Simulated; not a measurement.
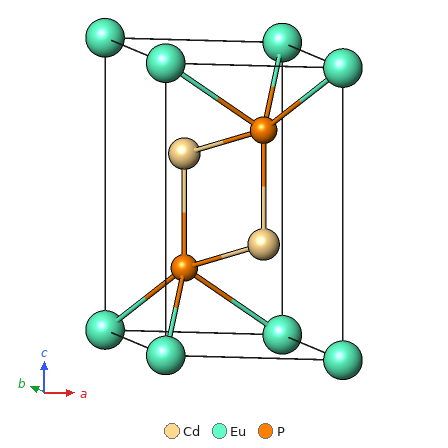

System: EuCd₂P₂, space group P-3m1 (No. 164). The picture shows the cell.

Starting cell:
```yaml
crystal:
  lattice:
    - [4.33502, 0.00000, 0.00000]
    - [-2.16751, 3.75423, 0.00000]
    - [0.00000, 0.00000, 7.11511]
  atoms:
    - { symbol: Cd, position: [0.66667, 0.33333, 0.36182] }
    - { symbol: Cd, position: [0.33333, 0.66667, 0.63818] }
    - { symbol: Eu, position: [0.00000, 0.00000, 0.00000] }
    - { symbol: P, position: [0.66667, 0.33333, 0.75296] }
    - { symbol: P, position: [0.33333, 0.66667, 0.24704] }
```

Input of one of the runs behind the figure:
```
crystal:
  lattice:
    - [4.3350155362, 0.0, 0.0]
    - [-2.1675077681, 3.7542335801, 0.0]
    - [0.0, 0.0, 7.1151081296]
  atoms:
    - { symbol: Cd, position: [0.6666666667, 0.3333333333, 0.3618168436] }
    - { symbol: Cd, position: [0.3333333333, 0.6666666667, 0.6381831564] }
    - { symbol: Eu, position: [0.0, 0.0, 0.0] }
    - { symbol: P, position: [0.6666666667, 0.3333333333, 0.7529606464] }
    - { symbol: P, position: [0.3333333333, 0.6666666667, 0.2470393536] }
basis:
  ecutwfc: 500
  ecutrho_ratio: 4
kpoints:
  mp_grid: { grid: [8, 8, 4] }
hamiltonian:
  xc: r2scan
scf:
  occupations: { method: gaussian, width: 0.05 }
output:
  forces: true
  stress: true
  eigenvalues: true
```

Launched with:
```bash
dft run input.yaml --threads 4 --pin off --max-ram 7168MiB --backend cpu --events-out ev --progress --plain --runs-dir out
```

Computed with an electronic-structure code: plane-wave density functional theory, PAW datasets, Gaussian smearing 0.05 eV: magnetic starts at the geometry given; energies counted from the first row's state on a like mesh; signs (u up, d down) over the magnetic atoms in order. Level: r2SCAN, collinear spin.

- PAW set: soft_2
- wave cutoff: 500 eV
- k mesh of first row: 8×8×4

Key: 1 = ferromagnetic (signs u); 2 = no spin polarisation; 3 = small parallel starting moments (signs u).

Predict the energy relative to the first start of each magnetic start.

Among these starts the lowest are no. 1 and no. 3, which are equal within what the calculation resolves; no. 2 is 1545.9 meV/atom higher.

| magnetic start | energy relative to the first start (meV/atom) | largest moment (μB) | pressure (GPa) | gap on the k mesh (eV) |
| --- | --- | --- | --- | --- |
| no. 1 | 0.0 | 6.836 | 0.01 | 0.043 |
| no. 2 | 1545.9 | 0.000 | −1.35 | 0.000 |
| no. 3 | 0.0 | 6.836 | 0.01 | 0.043 |

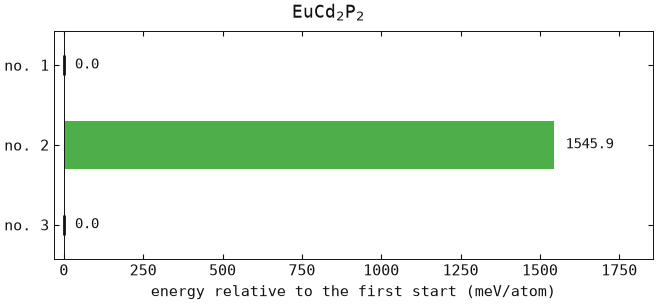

Wall time of the runs with 5 atoms in the input, where recorded: r2SCAN single point (2 runs), 30 to 45 s each; r2SCAN fixed-volume relaxation, 52 s. They ran on 4 threads of Arm Neoverse V1. The times give a sense of scale, and aren't a controlled comparison. The hosts were shared with other jobs. The program was a development build.
